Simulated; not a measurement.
# NaSi₁₆C₁₆ (cell charge +1, with a compensating background) (cell with a defect): what the fields show

```xyz
33
Lattice="6.1839 0.0000 0.0000 -3.0919 5.3554 0.0000 0.0000 0.0000 10.1486" Properties=species:S:1:pos:R:3 pbc="T T T"
Si    0.0004    1.8405    2.5991
Si    0.0004    1.7911    7.6013
Si   -1.4998    4.4389    2.5991
Si   -1.5426    4.4636    7.6013
Si    3.0924    1.7876    2.5985
Si    3.0924    1.7876    7.4964
Si    1.5006    4.4389    2.5991
Si    1.5434    4.4636    7.6013
Si    1.5427    0.8929    5.0819
Si    1.6470    0.9532   10.0589
Si    0.0004    3.5727    5.1066
Si    0.0004    3.5727    0.0040
Si    4.6421    0.8929    5.0819
Si    4.5377    0.9532   10.0589
Si    3.0924    3.5771    5.0819
Si    3.0924    3.4566   10.0590
C     0.0004    1.7936    4.4715
C     0.0004    1.7870    9.5198
C    -1.5403    4.4623    4.4715
C    -1.5461    4.4656    9.5198
C     3.0924    1.7876    4.4859
C     3.0924    1.7876    9.3863
C     1.5411    4.4623    4.4715
C     1.5469    4.4656    9.5198
C     1.5942    0.9227    1.9282
C     1.5364    0.8893    6.9782
C     0.0004    3.5727    1.9151
C     0.0004    3.5727    6.9967
C     4.5905    0.9227    1.9282
C     4.6483    0.8893    6.9782
C     3.0924    3.5175    1.9282
C     3.0924    3.5843    6.9782
Na    0.0004    0.0025    0.9752
```

Computed with an electronic-structure code, DFT PBE, scalar-relativistic, plane waves, PAW.

The density is the valence pseudo-density of a PAW calculation; it isn't the true density close to the nuclei.

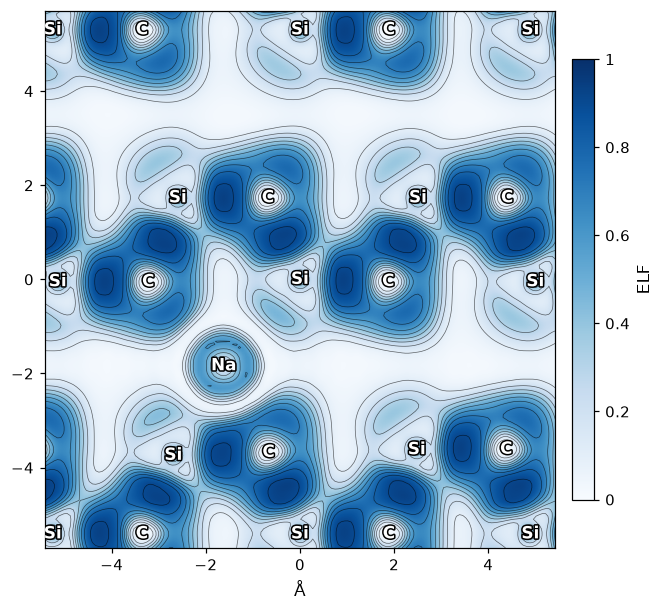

Figure 1. Electron localisation function on the (110) plane of the calculation cell.

Question: Describe what can be read from this map.

Answer:
- The plane passes through Si, C and Na nuclei.
- Si–C (1.80 Å): the ELF peaks at about 0.95 between the atoms, as expected for a shared electron pair.
- Na–C (2.07 Å): the ELF peaks at about 0.70 in the valence shell of C, 0.7 Å from its nucleus, and is about 0.20 at the midpoint (no shared electron pair shows on this line).
- Si–C (1.87 Å): the ELF peaks at about 0.95 between the atoms, as expected for a shared electron pair.
- Si–C (2.02 Å): the ELF peaks at about 0.95 between the atoms.
- The features right at Na lie inside the PAW spheres, where the map follows smoothed inner orbitals and isn't to be read closely.

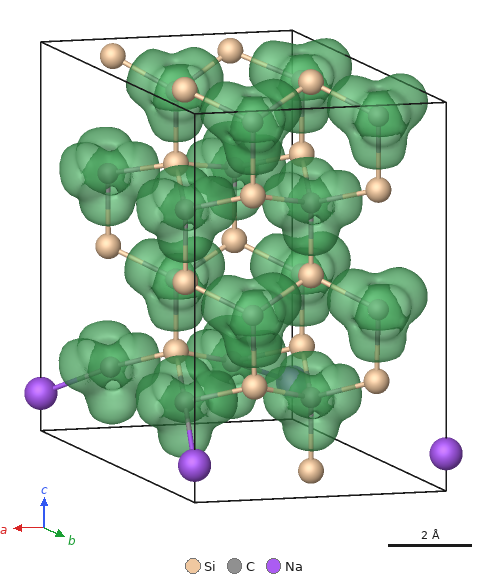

Figure 2. Isosurface of the electron localisation function at 0.7 (green), seen at an oblique angle. Core shells and regions of very low density are left out. Sticks mark near contacts.

Question: What do the ELF domains correspond to?

Answer: The surface consists of 16 regions on C in which the atom's valence shell and bonds are merged, counted in one cell of 33 atoms. Any copies at cell faces, edges or corners count once.

Question: Metal or insulator at this level of theory?

Answer: It is gapped, with a Kohn–Sham gap of 2.5 eV on the k-point mesh, an upper bound to the gap of this method.

Run time: the PBE relaxation behind this (33 atoms in its input) took 33 s on 4 threads of Arm Neoverse V1, with a peak memory of 1.2 GiB. Command: `dft run input.yaml --threads 4 --pin off --max-ram 8192MiB --backend cpu --events-out ev --progress --plain --runs-dir out`. The host was shared, and the program was a development build.
